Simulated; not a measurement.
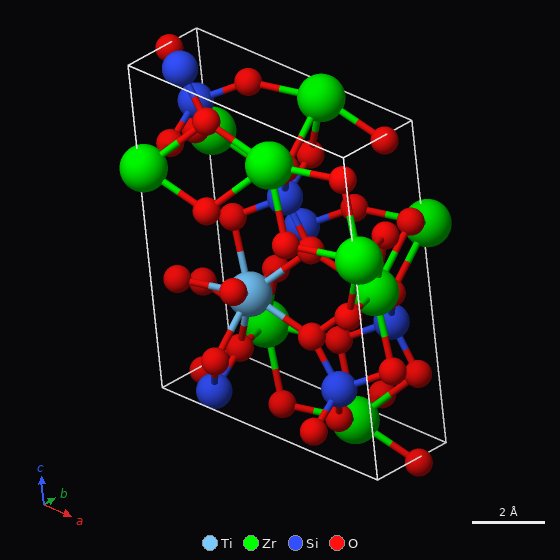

Ball-and-stick drawing of the structure, looking slightly off an axis. The lines enclose the supercell; boundary atoms appear with their images. The host is ZrSiO4, in a cell of 36 sites, and the cell is neutral.

**Where does the cell differ from the host, and how?**

Titanium on a zirconium site (a substitutional impurity). It is bonded to eight O at about 2.1 to 2.2 Å. Not all metal-metal contacts are counted.

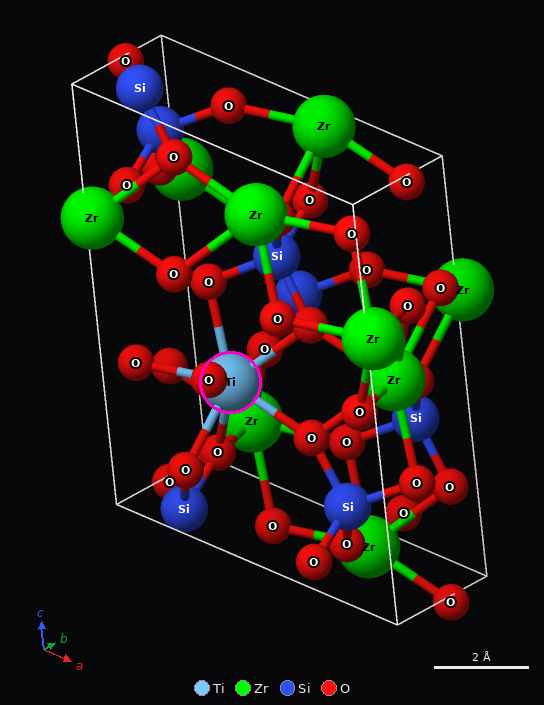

The same cell with a ring at the defect's site.

The atoms were relaxed in the host's cell with DFT PBE, scalar-relativistic, plane waves, PAW.

Cost: the PBE relaxation behind this (36 atoms in its input) took 16 s (wall time) on 8 threads of Arm Neoverse V1, with a peak memory of 1.5 GiB. The machine was shared, so the time is rough. The program was a development build.
